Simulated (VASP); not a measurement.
## A series of single points on Ga

System: Ga (C2/c, 2 atoms in the cell).
Method: Kohn-Sham DFT of a periodic cell, PBEsol, VASP PAW PBE potentials, recommended, no spin polarisation (VASP 6.6.1).

The 7 runs differ only in the geometry, by an even scaling of the cell at fixed fractional positions. The structure derives from an entry of the Crystallography Open Database.

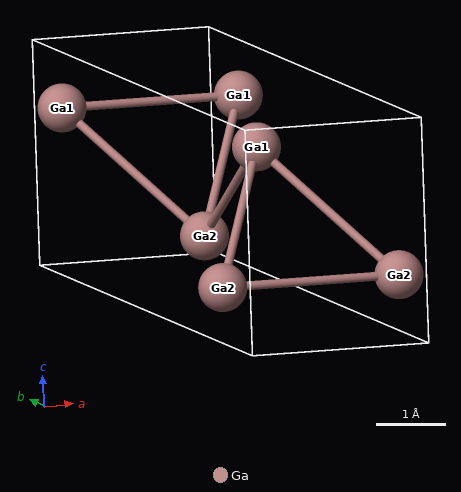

Figure 1. The structure of run 4 (ball-and-stick view of the cell 2 times as large as that of the calculation, set on its symmetry axes, seen at an oblique angle; atoms are numbered from 1 in the order of the input). An atom can appear more than once, as a periodic image.

### INCAR of run 4
```
PREC = Accurate
ENCUT = 520
EDIFF = 1E-7
ISMEAR = -1
SIGMA = 0.05
LREAL = F
LASPH = T
NELM = 60
ALGO = Normal
ISIF = 2
LWAVE = F
LCHARG = F
GGA = PS
NBANDS = 20
```

### KPOINTS of run 4
```
regular mesh
0
Gamma
  10 10 8
```

### POSCAR of run 4
```
Ga
1.0
    1.3830000000     -4.0265000000      0.0000000000
    1.3830000000      4.0265000000      0.0000000000
   -0.1174474948      0.0000000000      3.3299294416
Ga
2
Direct
    0.1310000000      0.8690000000      0.7500000000
    0.8690000000      0.1310000000      0.2500000000
```

Command:
```bash
cat potpaw_PBE.64/Ga_d/POTCAR > POTCAR
mpirun -np 1 vasp_std > vasp.out
```

Lattice vectors (Å) and fractional positions of run 4:
```
   1.383000   -4.026500    0.000000
   1.383000    4.026500    0.000000
  -0.117447    0.000000    3.329929
Ga  0.131000  0.869000  0.750000
Ga  0.869000  0.131000  0.250000
```

Run 5 differs from it as follows:
```diff
-    1.3830000000     -4.0265000000      0.0000000000
-    1.3830000000      4.0265000000      0.0000000000
-   -0.1174474948      0.0000000000      3.3299294416
+    1.3921592073     -4.0531663400      0.0000000000
+    1.3921592073      4.0531663400      0.0000000000
+   -0.1182253154      0.0000000000      3.3519825971
```

### Results, with one run withheld

| run | volume per atom (Å³) | free energy per atom, from the lowest run given (meV) | pressure (GPa) |
| --- | --- | --- | --- |
| 1 | 17.431 | 2.82 | 1.94 |
| 2 | 17.801 | 0.00 | 0.49 |
| 3 | 18.172 | 0.34 | −0.78 |
| 4 | 18.543 | 3.44 | −1.90 |
| 5 | 18.914 | ? | ? |
| 6 | 19.285 | 16.59 | −3.72 |
| 7 | 19.656 | 26.04 | −4.39 |

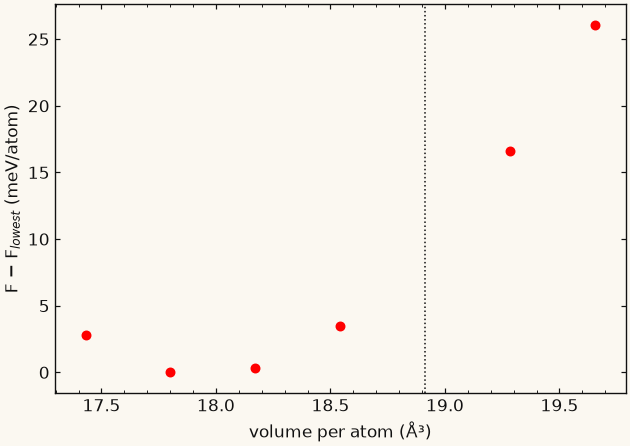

Figure 2. Free energy per atom of the runs given; the dotted line marks run 5.

What should run 5 give?

A cubic polynomial in V^(−2/3) (the Birch–Murnaghan form), fitted to the 6 runs given, misses them by under 0.01 meV per atom. With x = V^(−2/3) − 0.14320 Å⁻², it reads F = 2.4637 − 1968.9 x + 3.5537e+05 x² + 1.999e+06 x³ (meV per atom). At run 5 it gives 8.96 meV per atom, and the run itself gives 8.96. The slope of the fit gives a pressure −dF/dV of −2.86 GPa there, and the run prints −2.88 GPa. The fit has its minimum at 17.942 Å³ per atom, where V d²F/dV² gives 62.8 GPa. Cell shape and fractional positions are held, so this is the stiffness under even scaling; the relaxed bulk modulus wasn't computed.

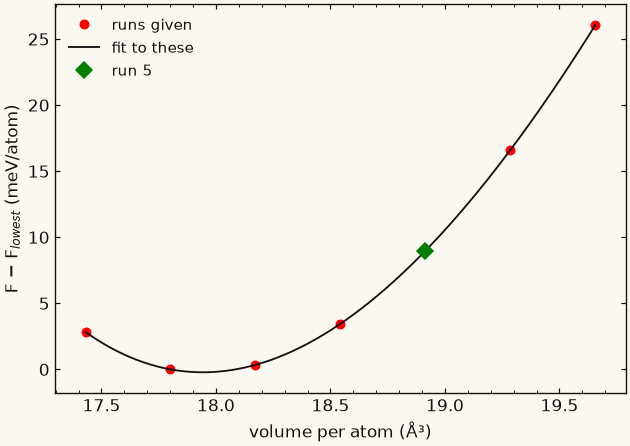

Figure 3. The fit and the withheld run.

### OSZICAR and lines of OUTCAR (run 5)
```
N       E                     dE             d eps       ncg     rms          rms(c)
DAV:   1     0.131497724834E+03    0.13150E+03   -0.13208E+04  9560   0.244E+03
DAV:   2     0.478403296103E+01   -0.12671E+03   -0.12354E+03  9348   0.385E+02
DAV:   3    -0.657473465775E+01   -0.11359E+02   -0.11303E+02 10208   0.947E+01
DAV:   4    -0.674671047423E+01   -0.17198E+00   -0.17188E+00 10464   0.129E+01
DAV:   5    -0.674956605857E+01   -0.28556E-02   -0.28554E-02 10348   0.163E+00    0.150E+00
DAV:   6    -0.667784589560E+01    0.71720E-01   -0.14131E-01 12180   0.624E+00    0.726E-01
DAV:   7    -0.666501921359E+01    0.12827E-01   -0.21966E-02 12996   0.203E+00    0.221E-01
DAV:   8    -0.666328122654E+01    0.17380E-02   -0.24286E-03 10124   0.692E-01    0.155E-02
DAV:   9    -0.666329302559E+01   -0.11799E-04   -0.94976E-05 10480   0.983E-02    0.753E-03
DAV:  10    -0.666329375201E+01   -0.72642E-06   -0.55978E-06 10184   0.273E-02    0.217E-03
DAV:  11    -0.666329388644E+01   -0.13443E-06   -0.50105E-07  9948   0.822E-03    0.529E-04
DAV:  12    -0.666329387866E+01    0.77844E-08   -0.77880E-08  5728   0.423E-03
   1 F= -.66632939E+01 E0= -.66602637E+01  d E =-.606040E-02
[... from OUTCAR:]
  free energy    TOTEN  =        -6.66329388 eV
  energy without entropy =       -6.65723348  energy(sigma->0) =       -6.66026368
 E-fermi :   5.3033     XC(G=0): -11.0984     alpha+bet :-11.5960
  free  energy   TOTEN  =        -6.6632938787 eV
  energy  without entropy=       -6.6572334813  energy(sigma->0) =       -6.66026368
```

Wall time of the runs with 2 atoms in the input: PBEsol equation of state (6 runs), 45 to 61 s each; PBEsol single point, 58 s. They ran on one MPI rank of Intel Xeon 6975P-C (Granite Rapids). Each time covers all that its run computed. The hosts were shared with other jobs.
